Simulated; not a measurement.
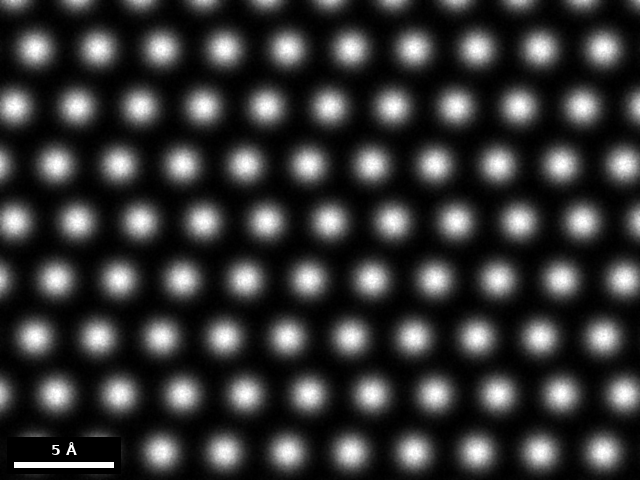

Z-contrast image of a crystal. Simulation: incoherent imaging, intensity Z^1.7 per atom, probe width 1.30 Å, thin sample. Shot noise was added.

Question: What two-dimensional lattice does the image show, and how large is its cell?

Answer: The pattern repeats on an oblique net of 3.2 × 8.7 Å with an angle of 97°.

Question: Which plane group does this projection have?

Answer: p2: twofold rotation points, no mirror or glide lines.

Question: How many columns does the smallest repeating cell hold, and how many levels of brightness?

Answer: 3 columns in the primitive cell of 27.3 Å², all of one brightness.

The crystal is Y (R-3m, No. 166) seen along [100]. Structure: coordinates from a relaxation with DFT r2SCAN, scalar-relativistic, plane waves, PAW.

Time and hardware: the r2SCAN cell relaxation behind this (3 atoms in its input) took 1.8 min (wall time) on one thread (processor not recorded). The program was a development build.
